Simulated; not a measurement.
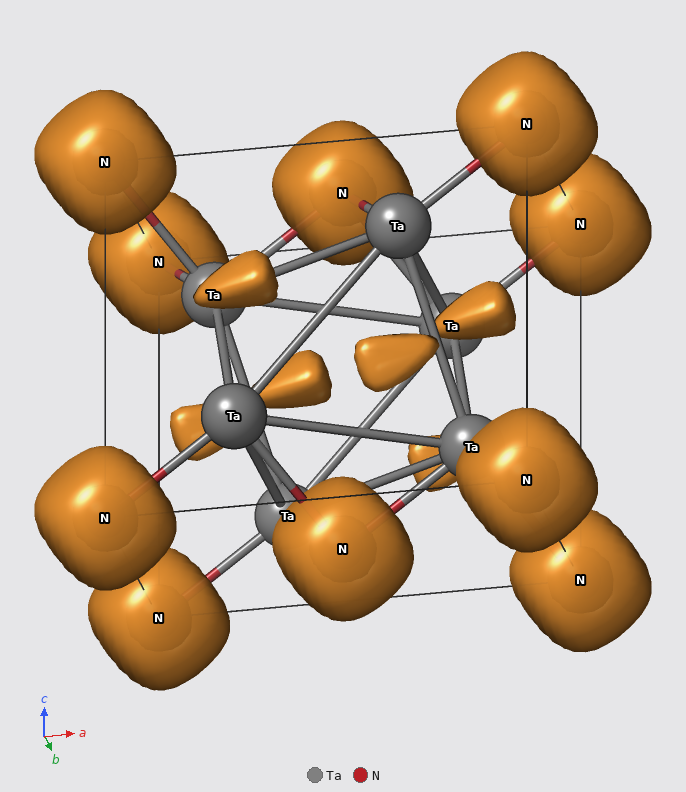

*Ta2N. Isosurface of the electron localisation function at 0.65 (orange), seen at an oblique angle. Core shells and regions of very low density are left out. Sticks mark near contacts.*

Space group C2/m; a cell that goes back to a database of computed crystals (as listed there, or changed since), not necessarily the ambient phase; not relaxed (largest force 1.3 eV/Å); computed pressure about 4 GPa in this cell; computed without spin polarisation.

Level of theory: DFT PBEsol, scalar-relativistic, plane waves, PAW.

In a PAW calculation such maps are meaningful between the atoms, not at the nuclei.

**What do the ELF domains correspond to?**

The surface consists of two regions wrapped around N (the valence shell of each) and four pockets between the atoms, centred on no nucleus (multi-centre or interstitial), counted in one cell of 6 atoms. Regions shared between cells count once. Along the contacts the grid gives the following. Ta–N (2.04 Å): the ELF peaks at about 0.80 in the valence shell of N, 0.6 Å from its nucleus, and drops to about 0.20 between the two atoms: no shared electron pair shows on this line. Ta–Ta (2.89 Å): the ELF is about 0.35 at the midpoint.

Timing: the PBEsol single point behind this (3 atoms in its input) needed 10 s of wall time on 2 threads of Intel Xeon 6975P-C (Granite Rapids), with a peak memory of 0.78 GiB. Launch command: `dft run input.yaml --threads 2 --pin off --max-ram 5120MiB --backend cpu --events-out ev --progress --plain --runs-dir out`. The host was shared, and the program was a development build.
